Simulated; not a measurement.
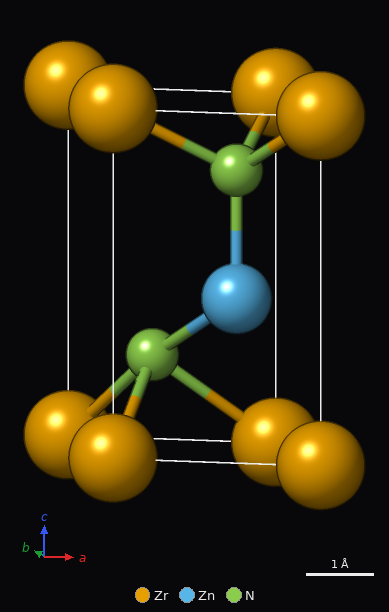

Reference structure: a symmetric starting cell of ZrZnN2. Style: ball-and-stick. Shown: the cell of the calculation, slightly off an axis.

Theory: DFT PBEsol, scalar-relativistic, plane waves, PAW. (plane-wave cutoff 420 eV; k-point mesh 9 × 9 × 6; occupations gaussian; smearing width 0.02 eV; no spin polarisation)

The variant: The cell is strained by +1.7 % along c and −1.3 % across it (volume −0.9 %) and atoms are displaced by up to 0.16 Å (root mean square over those that move 0.10 Å) relative to the cell: Zn 0.08 Å along +c, Zr 0.10 Å along +c. No relaxation follows. The starting cell wasn't computed here and needn't be at equilibrium, so the pressure needn't be due to the change alone.

What does the calculation give for the changed structure?

Among the bonded contacts that change: N–Zr 2.335 → 2.185 Å, N–Zn 2.143 → 2.250 Å, N–Zn 1.940 → 1.874 Å, N–Zr 2.131 → 2.179 Å. The space group stays P3m1 (No. 156). The pressure is 1.8 GPa (not all of it need come from the change, since the unchanged cell can be under pressure at this level too). The principal stresses (compression positive) are −2.4 GPa along c and 3.9 GPa across it. The largest force is 2.2 eV/Å, on the Zr atom, along −c. The forces mostly point back along the displacements (cosine −0.94).

The changed structure in the same view:

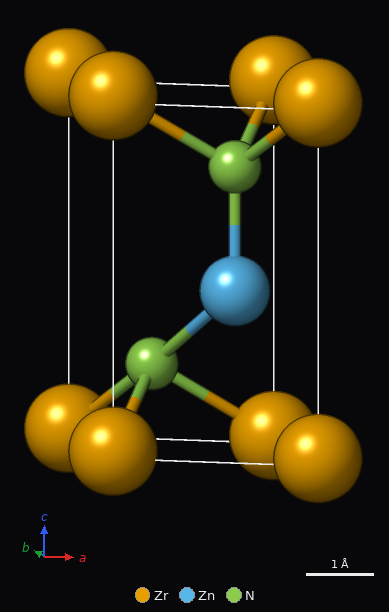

Cost: the PBEsol single point behind this (4 atoms in its input) needed 6.1 s of wall time on one thread (processor not recorded). The program was a development build.
